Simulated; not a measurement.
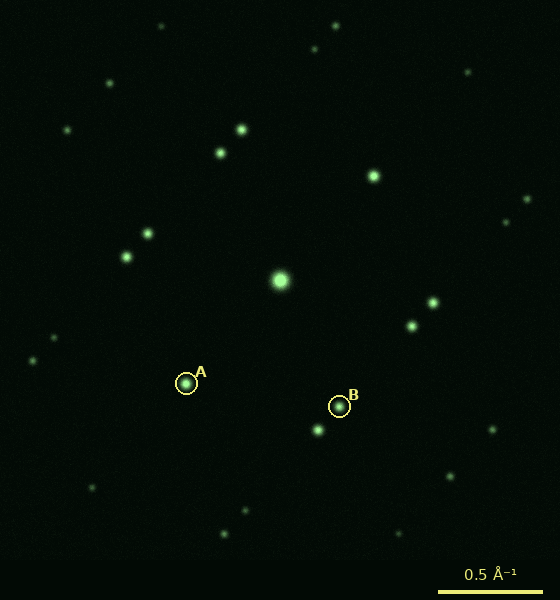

The pattern is a kinematic simulation for 300 kV electrons (no multiple scattering; isotropic B = 1 Å²). Two individuals of a reflection twin are superposed (a geometric construction: whether this twin forms is not tested). Crystal: TiO₂, space group I4_1/amd (No. 141), a = 3.79 Å, c = 9.52 Å, zone axis [221]. Structure: the input geometry of an electronic-structure calculation (not necessarily at equilibrium).

In the first individual spot A is -2 0 4 and spot B is 0 -2 4.

On which plane is the crystal twinned?

Answer. (10-2). The spot positions of the combined pattern are mirror-symmetric about the row through 2 0 -4 (d = 1.481 Å), which both individuals share, while a single individual has only symmetry 2mm without that mirror line. Friedel's law adds a mirror line at right angles, along which no low-index reflection lies.

Which other reflections coincide?

Answer. Within the frame only the reflections of the common row coincide.

Cost: the calculation behind this (12 atoms in its input) took 25 s of wall time on 4 threads (processor not recorded). The program was a development build.
